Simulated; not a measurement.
**Run report: Si₁₆C₁₆F (charge −1), nudged elastic band (part 2 of 2)**

Si₁₆C₁₆F (defect cell, 33 atoms in the cell, total charge −1); DFT PBE, scalar-relativistic, plane waves, PAW, no spin polarisation; cutoff 420 eV, 2×2×2 k-mesh, Gaussian smearing of 0.02 eV. The structure derives from a Materials Project entry. It belongs to a series of runs on one base structure; here: climbing-image band for the jump of F by 2.54 A.

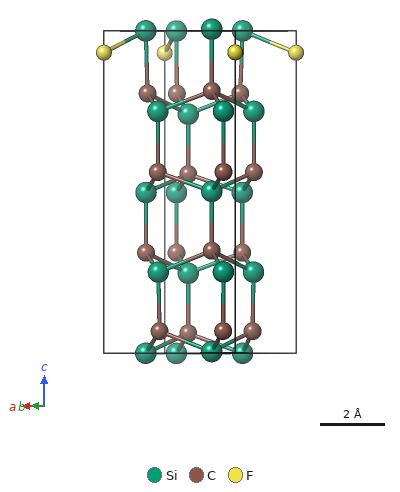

*The structure as given in the input (ball-and-stick view of the cell of the calculation, seen at an oblique angle).*

```
SCF converged after 4 iterations
Free energy (F): -14983.499696 eV
Harris-Foulkes:  -14983.499696 eV  (|F-HF|=9.00e-9)
Internal energy: -14983.499696 eV  (E = F + TS)
E sigma→0 (E₀):  -14983.499696 eV
Fermi energy:    11.680361 eV
--- Per-component energies (eV) ---
  E_band       = 469.894912
  E_kinetic    = 2412.547048
  E_local      = -2582.143484  (includes V_loc(G=0)·N_el)
  E_nonlocal   = 907.324591
  E_hartree    = 908.798439
  E_xc         = -1781.000185
  E_vxc        = -1869.610636  (∫ρ·V_xc dr)
  E_paw        = -9995.982864  (= ΣΔE_a)
  E_vpaw       = -215.824477  (= ΣTr[D̂ρ^β])
  E_aug_tail   = 0.002326  (compensation charges beyond the density's cutoff)
  E_ewald      = -4853.045566
  E_smearing   = -0.000000  (= −TS)
  E_closure    = -0.000000  (closes the sum)
  E_deformation_potential = -18.071473  (in the stress; not in F)
  Σ components = -14983.499696   (vs F -14983.499696, Δ=0.00e0)
--- Forces (eV/Å), atoms counted from 1 ---
  atom   1  Si     0.00012561     0.00007177     0.00073494
  atom   2  Si     0.00153641     0.00088997     0.00126068
  atom   3  Si    -0.00000067    -0.00000151    -0.00389727
  atom   4  Si    -0.00000000    -0.00000102    -0.00324244
  atom   5  Si    -0.00012693     0.00007175     0.00073656
  atom   6  Si    -0.00153664     0.00089115     0.00125935
  atom   7  Si    -0.00000066    -0.00014814     0.00074766
  atom   8  Si     0.00000090    -0.00177916     0.00125651
  atom   9  Si    -0.00000005     0.00075324    -0.00327711
  atom  10  Si     0.00000012     0.00074537     0.00054731
  atom  11  Si     0.00068003    -0.00040081    -0.00328439
  atom  12  Si     0.00064603    -0.00037235     0.00054963
  atom  13  Si     0.00000387     0.00000934     0.01453958
  atom  14  Si    -0.00000021     0.00000007     0.00180413
  atom  15  Si    -0.00069028    -0.00040670    -0.00328602
  atom  16  Si    -0.00064600    -0.00037245     0.00055045
  atom  17  C     -0.00078652    -0.00047769    -0.00417992
  atom  18  C      0.00028255     0.00016138    -0.00117430
  atom  19  C      0.00000047     0.00000406     0.00599368
  atom  20  C     -0.00000045    -0.00000189     0.00101934
  atom  21  C      0.00079023    -0.00049057    -0.00417961
  atom  22  C     -0.00028167     0.00016010    -0.00117417
  atom  23  C     -0.00000930     0.00096349    -0.00419317
  atom  24  C     -0.00000068    -0.00032125    -0.00117310
  atom  25  C      0.00000069    -0.00204441     0.00006169
  atom  26  C     -0.00000001    -0.00056909     0.00233480
  atom  27  C     -0.00177290     0.00102344     0.00006016
  atom  28  C     -0.00049330     0.00028571     0.00234135
  atom  29  C      0.00000124     0.00000321    -0.00204469
  atom  30  C      0.00000017     0.00000161    -0.00866383
  atom  31  C      0.00177472     0.00102375     0.00005979
  atom  32  C      0.00049335     0.00028581     0.00234355
  atom  33  F      0.00000977     0.00004158     0.00549537
  max |Σ_I F_I| component: 7.35e-5 eV/Å
--- Band table (eV; the first three rows and the last of 8) ---
  k-point 0: bands = ["-16.4376", "-5.7252", "-4.6806", "-4.2556", "-2.8347", "-2.8347", "-2.6117", "-2.1455", "-2.0728", "-2.0728", "-1.7713", "-1.6682", "-1.6558", "-1.6558", "-1.1386", "-1.1386", "-0.8196", "0.5313", "1.0124", "1.0124", "1.2967", "1.4056", "1.4056", "1.5400", "1.5400", "1.6510", "2.4445", "2.9208", "3.1868", "3.1868", "3.8807", "3.8807", "4.0994", "4.3379", "4.3379", "4.6287", "5.3780", "5.6028", "6.3823", "6.3823", "6.4185", "6.4686", "6.4686", "6.9496", "7.1725", "7.1725", "7.2189", "7.3652", "7.3652", "7.3952", "7.4256", "7.4256", "7.5362", "7.6287", "7.9685", "7.9685", "8.3394", "8.3394", "8.8670", "8.9147", "8.9147", "9.0639", "9.0639", "9.4767", "9.4767", "9.6059", "10.2589", "10.2589", "12.3615", "12.3615", "12.4576", "12.7755", "12.7755", "13.0056", "13.0056", "13.1664", "13.3116", "13.9528", "13.9528", "14.2383", "14.6949", "14.6949", "14.7666", "14.8199", "14.8199", "15.1552", "15.3038", "15.3916", "15.5801", "15.8363", "16.2428", "16.2428", "16.2618", "16.2618", "16.6057", "16.6057", "16.7092", "16.8361", "16.8361", "17.1231", "17.5752"]
  k-point 1: bands = ["-16.4376", "-5.6155", "-5.1381", "-3.4004", "-2.9048", "-2.7393", "-2.7393", "-2.4164", "-2.3706", "-2.3706", "-2.3060", "-1.3081", "-1.3081", "-1.2565", "-1.2133", "-1.2133", "-0.8169", "0.7776", "0.7776", "1.0449", "1.2535", "1.2535", "1.4376", "1.6598", "2.3079", "2.3079", "2.4388", "2.4584", "2.5009", "2.5009", "3.5828", "3.5828", "3.7947", "4.4043", "5.4156", "5.6200", "5.6200", "5.6588", "5.6588", "5.7962", "6.4661", "6.4661", "6.5101", "6.8846", "7.1376", "7.1376", "7.3292", "7.3292", "7.4132", "7.4660", "7.4660", "7.7563", "7.9424", "7.9534", "7.9534", "8.0382", "8.4061", "8.4061", "8.4678", "8.6747", "8.6747", "8.6824", "9.2935", "9.2935", "9.4117", "9.4117", "10.2081", "10.2081", "12.5186", "12.5676", "12.5676", "12.7336", "12.7336", "12.7663", "12.8267", "12.8267", "13.0953", "13.0953", "13.5700", "14.3634", "14.4811", "14.6989", "16.0112", "16.0143", "16.0143", "16.1408", "16.1408", "16.1780", "16.1780", "16.3512", "16.3695", "16.4146", "16.4146", "16.5927", "16.5927", "16.5959", "16.6696", "16.8606", "16.8606", "16.8962", "17.3401"]
  k-point 2: bands = ["-16.4364", "-4.8544", "-4.6358", "-3.7860", "-3.6750", "-3.6393", "-3.2088", "-3.0934", "-2.7189", "-2.2781", "-1.9578", "-1.8691", "-1.8171", "-1.5948", "-0.9592", "-0.7758", "-0.5470", "0.7173", "1.1268", "1.7366", "1.9096", "2.3688", "2.4367", "2.4609", "2.5609", "3.1164", "3.1426", "3.4041", "3.8183", "4.0753", "4.3556", "4.3773", "4.4769", "4.5430", "4.6236", "4.7589", "4.7807", "4.8956", "4.9393", "5.0726", "5.3272", "5.7148", "5.8123", "6.0672", "6.5953", "6.6367", "6.6889", "6.8405", "6.9616", "6.9679", "7.0230", "7.0506", "7.1246", "7.2787", "7.3738", "7.6886", "7.7754", "7.8528", "7.8936", "7.9508", "7.9825", "8.0954", "8.6499", "8.7128", "8.8473", "9.1624", "9.2892", "10.9991", "12.7929", "13.1260", "13.5930", "13.6388", "14.0227", "14.1278", "14.3008", "14.3097", "14.3459", "14.5208", "14.7142", "14.8181", "15.5070", "15.7242", "16.2667", "16.3087", "16.3784", "16.4496", "16.6614", "16.6808", "16.7299", "16.7616", "16.8735", "16.9656", "17.0538", "17.0768", "17.1423", "17.2197", "17.3986", "17.4283", "17.4568", "17.5205", "17.6768"]
  k-point 7: bands = ["-16.4364", "-4.5913", "-4.5596", "-4.5438", "-3.9877", "-2.9610", "-2.7115", "-2.6756", "-2.5862", "-2.5126", "-2.4379", "-2.3890", "-1.5951", "-1.3004", "-1.1108", "-1.0645", "-0.7095", "0.6157", "1.5059", "1.6849", "2.0862", "2.1676", "2.6484", "2.8167", "3.0153", "3.0588", "3.1289", "3.3761", "3.3880", "3.6263", "4.0277", "4.4469", "4.4562", "4.6014", "4.7939", "4.9416", "5.0112", "5.0383", "5.2503", "5.5073", "5.6008", "5.6853", "5.7319", "5.7630", "5.9023", "5.9058", "6.0782", "6.1843", "6.5082", "6.9223", "7.1911", "7.2286", "7.2886", "7.4624", "7.6074", "7.8110", "7.8958", "7.9896", "8.1477", "8.2341", "8.4295", "8.4777", "8.5862", "8.6022", "8.7776", "8.9255", "9.4824", "10.9592", "13.3917", "13.4260", "13.6236", "13.6344", "13.7305", "13.8966", "13.9343", "14.3942", "14.8966", "14.9498", "15.0835", "15.0838", "15.1125", "15.1663", "15.2815", "15.7597", "15.9919", "16.0991", "16.1274", "16.2096", "16.4670", "16.6689", "16.7409", "16.9704", "17.0834", "17.2309", "17.2702", "17.5012", "17.6506", "17.6955", "17.8131", "18.0464", "18.0624"]
this run last wrote the band of iteration 6 to [file]
--- NEB band (7 images, 6 band iterations, 206 SCF iterations) ---
  forward barrier  = 3.830787 eV
  backward barrier = 3.830787 eV
  lagrangian_above_aufbau_ev (what the smearing adds, to first order; not taken off the barriers): saddle image +0.000000 eV, end points +0.000000 and +0.000000 eV
  climbing image's point = of an order that was not read
  energies are F+E_penalty+E_count in eV, relative to image 0
  image     s (Å)  Δ vs image 0  max|band force component| (eV/Å)
      0    0.0000      0.000000                                 —
      1    0.4645      0.910744                          5.051e-3
      2    0.9291      2.787316                          4.927e-3
  *   3    1.3938      3.830787                          1.557e-2
      4    1.8186      2.849144                          9.478e-3
      5    2.2436      0.899108                          7.293e-3
      6    2.6686      0.000000                                 —
  climbing-image geometry (image 3):
  cell:  # Å, volume = 336.0913 Å³
    - [3.0919365181, -5.3553911431, 0.0]
    - [-6.1838730361, 0.0, 0.0]
    - [0.0, 0.0, -10.1485845747]
  atoms:
    - { symbol: Si, position: [0.17165351892366437, 0.3433097951278756, 0.2462446755865397] }
    - { symbol: Si, position: [0.16581081100935557, 0.3316242569438893, 0.7509064979016578] }
    - { symbol: Si, position: [0.6666649691756498, 0.33333272665653607, 0.24835601160511112] }
    - { symbol: Si, position: [0.666664958629409, 0.3333327209487096, 0.7527996297698106] }
    - { symbol: Si, position: [0.17165345102868554, 0.8283442870877096, 0.24624470505308962] }
    - { symbol: Si, position: [0.1658107960119042, 0.834187107847569, 0.7509064802733313] }
    - { symbol: Si, position: [0.6566884207162008, 0.8283444574649288, 0.24624475521623454] }
    - { symbol: Si, position: [0.6683737487174591, 0.8341871429040476, 0.7509064484164141] }
    - { symbol: Si, position: [0.33321669008922855, 0.1666086389928584, 0.005613223829212078] }
    - { symbol: Si, position: [0.3326462605401335, 0.166323410769143, 0.4979489562722672] }
    - { symbol: Si, position: [0.83338889504786, 0.16660917410226395, 0.005613102440990565] }
    - { symbol: Si, position: [0.8336744730241963, 0.16632348122553886, 0.4979489912263914] }
    - { symbol: Si, position: [0.3333322386154938, 0.6666665048102011, -0.007502180844800693] }
    - { symbol: Si, position: [0.33333182773293346, 0.666666198938251, 0.5027397876066897] }
    - { symbol: Si, position: [0.8333886909844128, 0.6667798992430511, 0.005613074669745748] }
    - { symbol: Si, position: [0.8336744445462803, 0.6673514940360858, 0.4979490035277901] }
    - { symbol: C, position: [0.18522296632710503, 0.37044937266089, 0.06170345029069169] }
    - { symbol: C, position: [0.1656943660302361, 0.33139141406641126, 0.5622582443138271] }
    - { symbol: C, position: [0.6666645382073547, 0.3333323974781985, 0.06245130440943152] }
    - { symbol: C, position: [0.6666649815427088, 0.333332736898523, 0.5618603080295539] }
    - { symbol: C, position: [0.18522264468959007, 0.8147741035745172, 0.0617034615609081] }
    - { symbol: C, position: [0.16569433607896022, 0.8343035067394227, 0.5622582400378838] }
    - { symbol: C, position: [0.6295497646711127, 0.8147749747367774, 0.06170335006681463] }
    - { symbol: C, position: [0.6686066501063849, 0.834303586025368, 0.562258243698333] }
    - { symbol: C, position: [0.3320122943362133, 0.16600643757235234, 0.3093896597840321] }
    - { symbol: C, position: [0.33248401080545215, 0.1662422758255786, 0.8139209436624281] }
    - { symbol: C, position: [0.8339914677522494, 0.1660065131111093, 0.3093896949047353] }
    - { symbol: C, position: [0.8337555467226743, 0.16624238376998374, 0.813920920133653] }
    - { symbol: C, position: [0.33333191517877936, 0.6666662687819472, 0.3188216620589311] }
    - { symbol: C, position: [0.3333318835557385, 0.6666662455571957, 0.8059698818717651] }
    - { symbol: C, position: [0.8339914334733723, 0.6679854656631414, 0.30938971142340616] }
    - { symbol: C, position: [0.8337555131758867, 0.6675136344739676, 0.8139209163664216] }
    - { symbol: F, position: [-6.837466856577646e-7, 1.0931595759515068e-7, 1.0632280674367094] }
```

The last band as extended XYZ (Å, eV, eV/Å):
```
33
Lattice="3.0919 -5.3554 0.0000 -6.1839 0.0000 0.0000 0.0000 0.0000 -10.1486" Properties=species:S:1:pos:R:3:forces:R:3 image=0 energy=-14987.33048
Si   -1.5607   -0.9010   -2.5537   -0.0004  -0.0003   0.0003
Si   -1.5474   -0.8934   -7.6129   -0.0011  -0.0007   0.0004
Si    0.0000   -3.5702   -2.5204    0.0000   0.0001   0.0008
Si    0.0000   -3.5703   -7.5312    0.0000   0.0000   0.0000
Si   -4.6232   -0.9010   -2.5537    0.0004  -0.0003   0.0003
Si   -4.6365   -0.8934   -7.6129    0.0011  -0.0007   0.0004
Si   -3.0919   -3.5533   -2.5537    0.0000   0.0006   0.0003
Si   -3.0919   -3.5686   -7.6129    0.0000   0.0013   0.0003
Si    0.0000   -1.7718   -0.0022    0.0000  -0.0006  -0.0007
Si    0.0000   -1.7837   -5.0629    0.0000  -0.0002  -0.0001
Si    1.5575   -4.4695   -0.0022   -0.0001  -0.0002  -0.0005
Si    1.5472   -4.4635   -5.0629   -0.0002   0.0000  -0.0002
Si   -3.0919   -1.7851   -0.0501    0.0000  -0.0001  -0.0016
Si   -3.0919   -1.7851   -5.0927    0.0000   0.0001   0.0000
Si   -1.5575   -4.4695   -0.0022    0.0002  -0.0002  -0.0005
Si   -1.5472   -4.4635   -5.0629    0.0002   0.0000  -0.0002
C    -1.5955   -0.9211   -0.6937    0.0007   0.0005   0.0010
C    -1.5457   -0.8924   -5.7021    0.0004   0.0002  -0.0001
C     0.0000   -3.5702   -0.6329    0.0000   0.0001   0.0008
C     0.0000   -3.5703   -5.6424    0.0000   0.0000   0.0001
C    -4.5884   -0.9211   -0.6937   -0.0008   0.0006   0.0010
C    -4.6382   -0.8924   -5.7021   -0.0004   0.0002  -0.0001
C    -3.0919   -3.5132   -0.6937    0.0000  -0.0005   0.0007
C    -3.0919   -3.5705   -5.7022    0.0000  -0.0005  -0.0001
C     0.0000   -1.7824   -3.1693    0.0000   0.0001  -0.0004
C     0.0000   -1.8482   -8.1812    0.0000   0.0001  -0.0006
C     1.5484   -4.4642   -3.1693    0.0001  -0.0001  -0.0004
C     1.4913   -4.4313   -8.1813   -0.0001   0.0001  -0.0004
C    -3.0919   -1.7851   -3.2250    0.0000   0.0000   0.0005
C    -3.0919   -1.7851   -8.2551    0.0000   0.0000   0.0011
C    -1.5484   -4.4642   -3.1693   -0.0001  -0.0001  -0.0004
C    -1.4913   -4.4313   -8.1813    0.0001   0.0001  -0.0004
F     0.0000    0.0000   -9.4623   -0.0001   0.0004  -0.0012
33
Lattice="3.0919 -5.3554 0.0000 -6.1839 0.0000 0.0000 0.0000 0.0000 -10.1486" Properties=species:S:1:pos:R:3:forces:R:3 image=3 energy=-14983.49970
Si   -1.5922   -0.9193   -2.4990    0.0001   0.0001   0.0007
Si   -1.5380   -0.8880   -7.6206    0.0015   0.0009   0.0013
Si    0.0000   -3.5703   -2.5205    0.0000   0.0000  -0.0039
Si    0.0000   -3.5703   -7.6399    0.0000   0.0000  -0.0032
Si   -4.5916   -0.9193   -2.4990   -0.0001   0.0001   0.0007
Si   -4.6458   -0.8880   -7.6206   -0.0015   0.0009   0.0013
Si   -3.0919   -3.5168   -2.4990    0.0000  -0.0001   0.0007
Si   -3.0919   -3.5794   -7.6206    0.0000  -0.0018   0.0013
Si    0.0000   -1.7845   -0.0570    0.0000   0.0008  -0.0033
Si    0.0000   -1.7815   -5.0535    0.0000   0.0007   0.0005
Si    1.5465   -4.4631   -0.0570    0.0007  -0.0004  -0.0033
Si    1.5491   -4.4647   -5.0535    0.0006  -0.0004   0.0006
Si   -3.0919   -1.7851    0.0761    0.0000   0.0000   0.0145
Si   -3.0919   -1.7851   -5.1021    0.0000   0.0000   0.0018
Si   -1.5465   -4.4631   -0.0570   -0.0007  -0.0004  -0.0033
Si   -1.5491   -4.4647   -5.0535   -0.0006  -0.0004   0.0006
C    -1.7181   -0.9919   -0.6262   -0.0008  -0.0005  -0.0042
C    -1.5370   -0.8874   -5.7061    0.0003   0.0002  -0.0012
C     0.0000   -3.5702   -0.6338    0.0000   0.0000   0.0060
C     0.0000   -3.5703   -5.7021    0.0000   0.0000   0.0010
C    -4.4658   -0.9919   -0.6262    0.0008  -0.0005  -0.0042
C    -4.6469   -0.8874   -5.7061   -0.0003   0.0002  -0.0012
C    -3.0919   -3.3715   -0.6262    0.0000   0.0010  -0.0042
C    -3.0919   -3.5806   -5.7061    0.0000  -0.0003  -0.0012
C     0.0000   -1.7781   -3.1399    0.0000  -0.0020   0.0001
C     0.0000   -1.7806   -8.2601    0.0000  -0.0006   0.0023
C     1.5521   -4.4664   -3.1399   -0.0018   0.0010   0.0001
C     1.5499   -4.4651   -8.2601   -0.0005   0.0003   0.0023
C    -3.0919   -1.7851   -3.2356    0.0000   0.0000  -0.0020
C    -3.0919   -1.7851   -8.1795    0.0000   0.0000  -0.0087
C    -1.5521   -4.4664   -3.1399    0.0018   0.0010   0.0001
C    -1.5499   -4.4651   -8.2601    0.0005   0.0003   0.0023
F     0.0000    0.0000  -10.7903    0.0000   0.0000   0.0055
33
Lattice="3.0919 -5.3554 0.0000 -6.1839 0.0000 0.0000 0.0000 0.0000 -10.1486" Properties=species:S:1:pos:R:3:forces:R:3 image=6 energy=-14987.33048
Si   -1.5344   -0.8859   -2.5393   -0.0005  -0.0003  -0.0007
Si   -1.5448   -0.8919   -7.6000   -0.0002  -0.0001  -0.0001
Si    0.0000   -3.5703   -2.5872   -0.0001   0.0000  -0.0016
Si    0.0000   -3.5703   -7.6298    0.0001   0.0001   0.0000
Si   -4.6494   -0.8859   -2.5393    0.0000  -0.0003  -0.0005
Si   -4.6391   -0.8919   -7.6000    0.0001  -0.0002  -0.0002
Si   -3.0919   -3.5835   -2.5393   -0.0002   0.0000  -0.0005
Si   -3.0919   -3.5716   -7.6000   -0.0001   0.0002  -0.0002
Si    0.0000   -1.7868   -0.0015   -0.0001  -0.0013   0.0004
Si    0.0000   -1.8021   -5.0908    0.0000  -0.0005   0.0003
Si    1.5445   -4.4620   -0.0015   -0.0012   0.0006   0.0004
Si    1.5313   -4.4543   -5.0908   -0.0005   0.0002   0.0003
Si   -3.0919   -1.7851    0.0803    0.0000   0.0000   0.0000
Si   -3.0919   -1.7851   -5.0575    0.0000   0.0000   0.0008
Si   -1.5445   -4.4620   -0.0015    0.0011   0.0006   0.0003
Si   -1.5313   -4.4543   -5.0908    0.0005   0.0003   0.0003
C    -1.6006   -0.9241   -0.5698    0.0001   0.0000  -0.0007
C    -1.5436   -0.8912   -5.7065    0.0001   0.0001  -0.0004
C     0.0000   -3.5702   -0.6436    0.0000   0.0000   0.0011
C     0.0000   -3.5703   -5.7621    0.0000   0.0000   0.0005
C    -4.5833   -0.9241   -0.5698    0.0001   0.0000  -0.0004
C    -4.6403   -0.8912   -5.7065   -0.0001   0.0001  -0.0004
C    -3.0919   -3.5072   -0.5698    0.0000   0.0002  -0.0004
C    -3.0919   -3.5730   -5.7065    0.0000  -0.0002  -0.0004
C     0.0000   -1.8423   -3.2309    0.0001   0.0010   0.0010
C     0.0000   -1.7848   -8.2393    0.0000   0.0005  -0.0001
C     1.4965   -4.4342   -3.2309    0.0008  -0.0004   0.0010
C     1.5462   -4.4630   -8.2393    0.0004  -0.0003  -0.0001
C    -3.0919   -1.7851   -3.1701    0.0001   0.0001   0.0008
C    -3.0919   -1.7851   -8.1796    0.0000   0.0000   0.0001
C    -1.4965   -4.4343   -3.2308   -0.0005  -0.0002   0.0007
C    -1.5462   -4.4630   -8.2393   -0.0004  -0.0002  -0.0001
F     0.0000    0.0000  -11.9995    0.0003   0.0002  -0.0012
```

Results in brief:

| quantity | value |
| --- | --- |
| outcome | converged |
| highest image above the start | 3.831 eV |
| highest image above the end | 3.831 eV |
| electrons treated | 136 |
| hardware | 4 threads of Intel Xeon @ 2.50GHz (Skylake/Cascade Lake), 189 GiB of memory available, shared host |
| wall time | 5.1 min (CPU time 13 min) |
| peak memory | 2.1 GiB |

Remarks:

The order of the saddle point was not checked.
